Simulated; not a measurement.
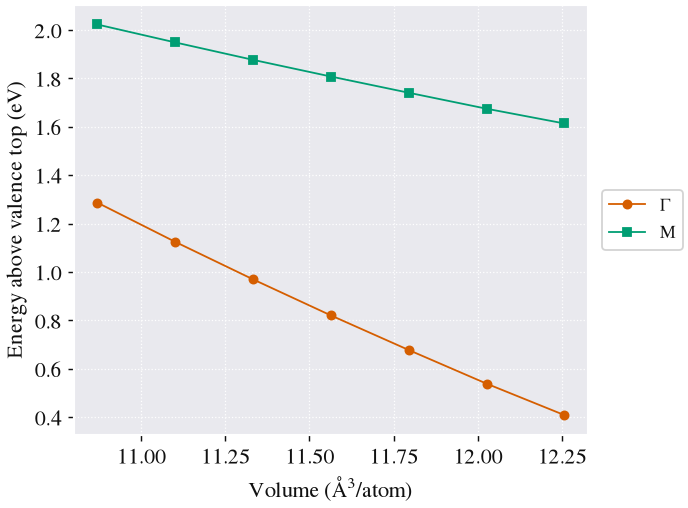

Lowest conduction level at each named k point, counted from the valence-band top at Γ.

System: GaN, space group P6_3mc (No. 186), 8 atoms in the cell. The cell is scaled at fixed shape and fractional positions. At 11.56 Å³/atom, a = 3.212 Å, c = 10.357 Å (hexagonal axes). LDA, built-in PAW, no spin polarisation, no spin-orbit coupling, 10×10×3 k mesh, 420 eV cutoff, Fermi-Dirac smearing of 0.05 eV.

How does each level move from 10.87 Å³/atom to 12.26 Å³/atom?

Answer. Γ falls by 0.88 eV and M falls by 0.41 eV.

Which of these conduction levels is lowest, and does that change?

Answer. The lowest is the one at Γ, over the whole range, so among these points the gap stays direct.

What are the deformation potentials dE/d ln V?

Answer. Straight lines against ln V have slopes of −7.3 eV at Γ and −3.4 eV at M.

The values:
| volume | Γ (eV) | M (eV) |
| --- | --- | --- |
| 10.87 Å³/atom | 1.29 | 2.02 |
| 11.10 Å³/atom | 1.12 | 1.95 |
| 11.33 Å³/atom | 0.97 | 1.88 |
| 11.56 Å³/atom | 0.82 | 1.81 |
| 11.79 Å³/atom | 0.68 | 1.74 |
| 12.03 Å³/atom | 0.54 | 1.68 |
| 12.26 Å³/atom | 0.41 | 1.61 |

The PAW data sets were made with another functional. LDA, GGA and most meta-GGA functionals understate gaps. The usual form of GaN is wurtzite. The mesh misses K and H, where a smaller gap can lie.

Time and hardware: 7 timed runs behind this (LDA single point; inputs of 8 atoms) took 2.8 to 4.6 s of wall time each (median 3.1 s), on 4 threads of Arm Neoverse V1. Launch command: `dft run input.yaml --threads 4 --pin off --max-ram 11264MiB --backend cpu --events-out ev --progress --plain --runs-dir out`. The hosts were shared, so the times are rough. The program was a development build.
